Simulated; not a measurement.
**A point defect in SiO2: densities and their changes**

Supercell: a = 9.51 Å, b = 9.51 Å, c = 9.51 Å, α = 117.52°, β = 117.52°, γ = 94.36°.

These are results of DFT PBE, scalar-relativistic, plane waves, PAW, not measurements.

Core electrons are frozen (PAW), so the maps are meaningful between the atoms, not at the nuclei.

### 1. The defect

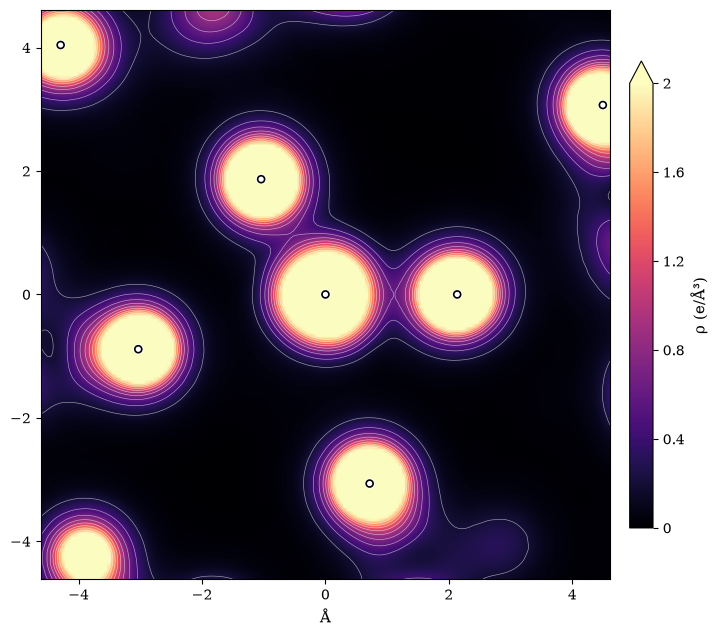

A point defect in SiO2, in a 48-site supercell (relaxed): valence pseudo-density, on a plane through the defect site (centre) and two of its neighbours; periodic copies of the defect may show near the edges. Circles mark nuclei.

Host space group P4_32_12; k mesh 2×2×2, Gaussian smearing of 0.05 eV; spin-polarised. The whole host distorts in the relaxation (its database cell isn't a minimum at this level), so more than the defect changes. The defect started at one place with small seeded moments; other sites and spin states weren't tried.

Question: Which defect is it: Y on a silicon site, interstitial Li or an oxygen vacancy?

Answer: Y on a silicon site: the site holds an atom whose density differs from that of its host twins. Counted by group (filled d shells left out), the cell holds 1 valence electron fewer than the perfect one.

### 2. Spin

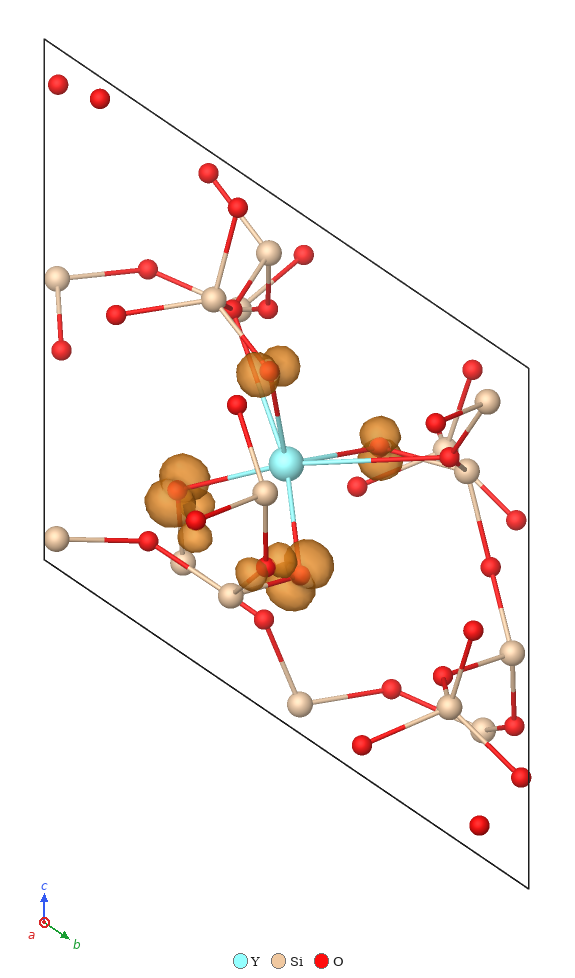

Y on a silicon site in SiO2 (48-site supercell, relaxed). Spin density (up less down): orange surfaces at +0.1, none at −0.1 e/Å³, in the supercell (defect at the centre) seen along the a axis.

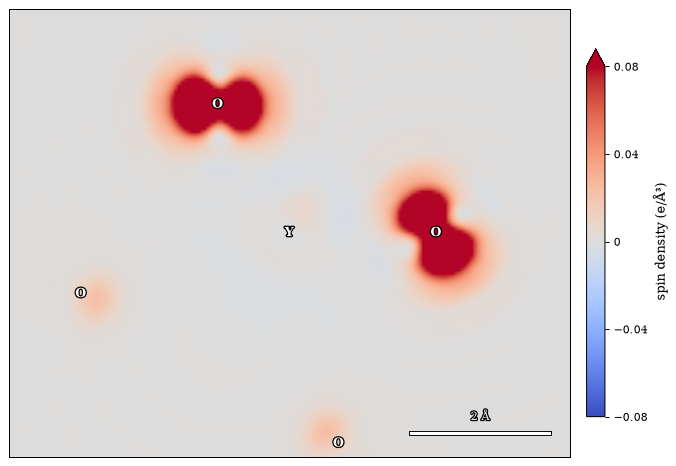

Second picture: a map on a plane through the defect site (centre) and two of its neighbours; periodic copies of the defect may show near the edges.

Question: What does the spin density show?

Answer: The supercell carries 1.0 μB.
- The unpaired spin is localised: about 90 % of it stands above the even share that like atoms far from the site hold, and about 65 % lies on the five atoms within 2.2 Å of the site, out of 48. The largest shares are on two O atoms 2.1 Å from the site (40 % together), two O atoms 2.1 Å from the site (25 % together) and two O atoms 4.0 Å from the site (15 % together).
- Shares are sums over atomic cells sized by the Bader volumes.
- Semilocal functionals spread out holes in oxides and halides, where they can trap themselves on one or two anions.

### 3. States near the Fermi level

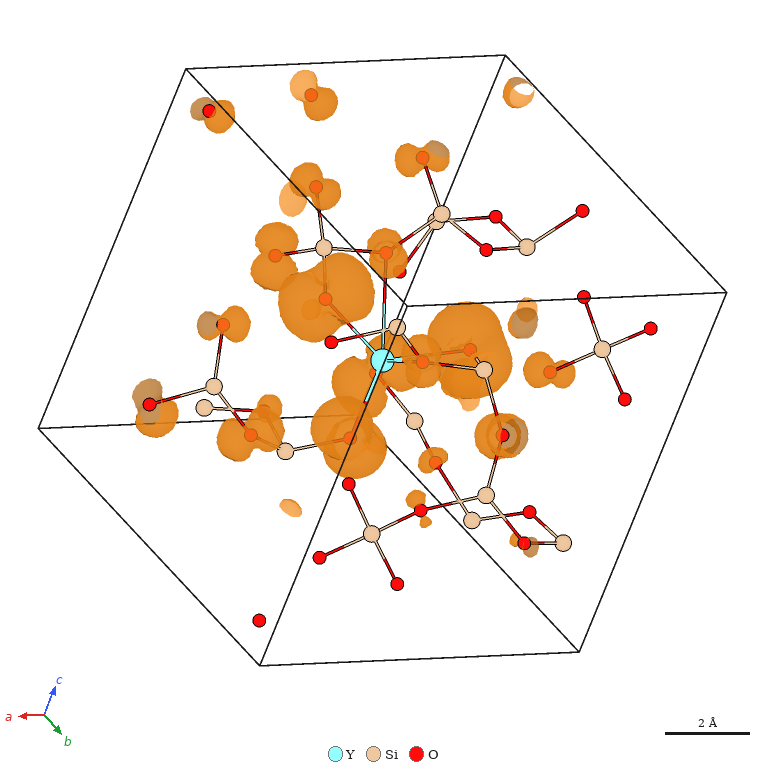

*Y on a silicon site in SiO2 (48-site supercell, relaxed). Density of the Kohn–Sham states between −0.25 and +0.25 eV from the Fermi level, scaled to one electron: orange surface at 0.008 1/Å³, in the supercell (defect at the centre) seen at an oblique angle.*

Question: Is this a localised defect state, and where does it sit?

Answer: The summed density of these states is localised: about 80 % of it stands above the even share that like atoms far from the site hold, and about 65 % lies on the five atoms within 2.2 Å of the site, out of 48. The largest shares are on two O atoms 2.1 Å from the site (40 % together) and two O atoms 2.1 Å from the site (25 % together).
- Shares are sums over atomic cells sized by the Bader volumes.
- Projected on a minimal set of atomic orbitals, a measure other than the cells, its character is O 2p (over 95 %).
- The window holds 3.8 one-electron states a cell.
- The perfect supercell's gap on this k mesh is 5.7 eV (semilocal functionals narrow gaps, and a coarse mesh can miss the band edges).

### 4. Changing the charge

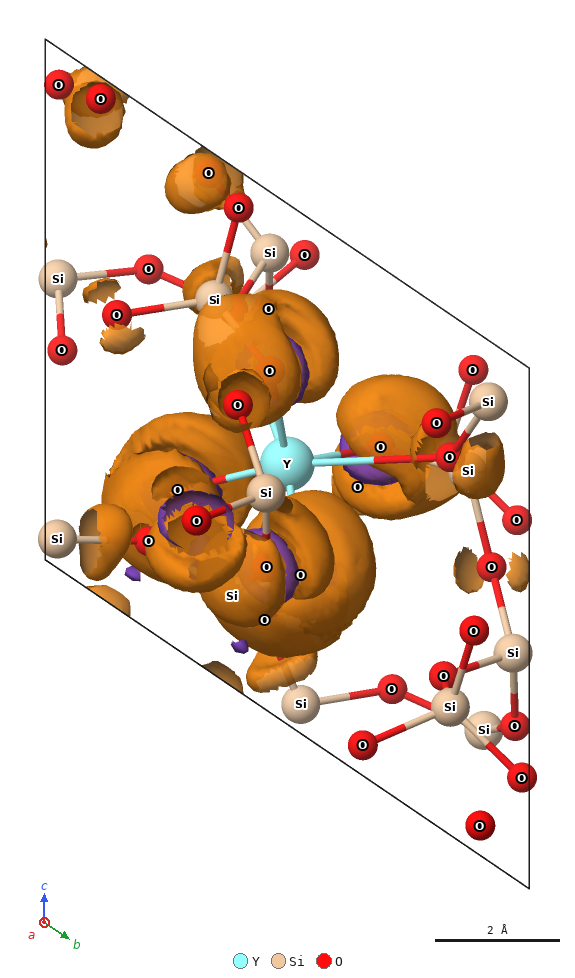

Y on a silicon site in SiO2 (48-site supercell, charge −1 at the neutral defect's positions). Change of density from the neutral defect, for each electron added, positive where density is gained: orange surfaces at +0.006 and purple ones at −0.006 1/Å³, in the supercell (defect at the centre) seen along the a axis (the regions close to the nuclei are left out). Cores are masked to 1.0 Å (Y), 0.8 Å (Si) and 0.6 Å (O).

Host space group P4_32_12; k mesh 2×2×2, Gaussian smearing of 0.05 eV; spin-polarised; the charge is compensated by a uniform background, with no correction for the cell's size. The whole host distorts in the relaxation (its database cell isn't a minimum at this level), so more than the defect changes. The defect started at one place with small seeded moments; other sites and spin states weren't tried.

Question: Does the defect hold the charge?

Answer: The map is the change of the whole density, so it holds the host's screening as well as the carrier: about 55 % of it stands above the even share that like atoms far from the site hold, and about 45 % lies on the five atoms within 2.2 Å of the site, out of 48. The largest shares are on two O atoms 2.1 Å from the site (25 % together), two O atoms 2.1 Å from the site (15 % together) and two O atoms 4.1 Å from the site (15 % together).
Shares are sums over atomic cells sized by the Bader volumes.
The moment goes from 1.0 to 0.0 μB.
The moment changes by about one μB, so the electron added is of one spin; this alone doesn't say whether it belongs to the defect or to a host band.

Cost: 5 timed runs behind this (inputs of 48 atoms) took 6.3 s to 12 min of wall time each (median 2.9 min), on 4 threads of Arm Neoverse V2. Launch command: `dft run input.yaml --threads 4 --pin off --max-ram 10240MiB --backend cpu --events-out ev --progress --plain --runs-dir out`. The machines were shared, so the times are rough. The program was a development build.
